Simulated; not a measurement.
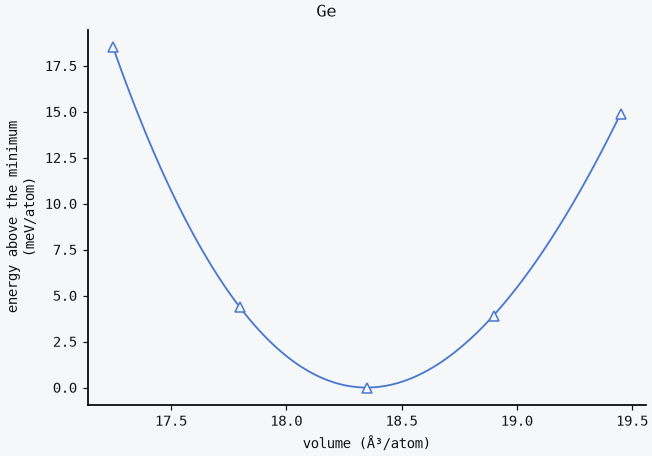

The figure shows the energy above the minimum against volume for Ge, space group I4_1/amd (No. 141).

Starting cell:
```cif
data_structure
_symmetry_space_group_name_H-M 'P 1'
_symmetry_Int_Tables_number 1
_cell_length_a 3.8844
_cell_length_b 3.8844
_cell_length_c 3.8844
_cell_angle_alpha 97.428
_cell_angle_beta 97.428
_cell_angle_gamma 137.854
_cell_volume 36.70
loop_
_atom_site_label
_atom_site_type_symbol
_atom_site_fract_x
_atom_site_fract_y
_atom_site_fract_z
_atom_site_occupancy
Ge1 Ge 0.25000 0.75000 0.50000 1
Ge2 Ge 0.50000 0.50000 0.00000 1
```

Calculation: third-order Birch-Murnaghan fit to density functional energies at scaled volumes of the given relaxed cell, shape and atoms relaxed at each volume (as far as symmetry leaves them free); energies count from the fitted minimum; plane waves with PAW datasets, Γ-centred k mesh. Level: PBEsol, no spin polarisation.

```
       setting     value
   wave cutoff    420 eV
        k mesh  16×16×16
   occupations  Gaussian
smearing width    0.1 eV
```

From this curve and the settings, what does the calculation give for the pressure at the same points?

The pressure falls from 5.68 GPa at volume 17.248 Å³/atom to −4.06 GPa at 19.450 Å³/atom, and changes sign near 18.35 Å³/atom.

```json
{"volume (Å³/atom)": "17.248", "pressure (GPa)": "5.68"}
{"volume (Å³/atom)": "17.799", "pressure (GPa)": "2.61"}
{"volume (Å³/atom)": "18.349", "pressure (GPa)": "0.00"}
{"volume (Å³/atom)": "18.900", "pressure (GPa)": "-2.21"}
{"volume (Å³/atom)": "19.450", "pressure (GPa)": "-4.06"}
```

Wall times with 2 atoms in the input, where recorded: PBEsol fixed-volume relaxation (4 runs), 28 to 33 s each; PBEsol cell relaxation, 54 s. They ran on one thread of Arm Neoverse V2. Launch command of the longest: `dft run input.yaml --threads 1 --pin off --max-ram 4096MiB --backend cpu --events-out ev --progress --plain --runs-dir out`. Each time covers all that its run computed. The hosts were shared with other jobs. The program was a development build.
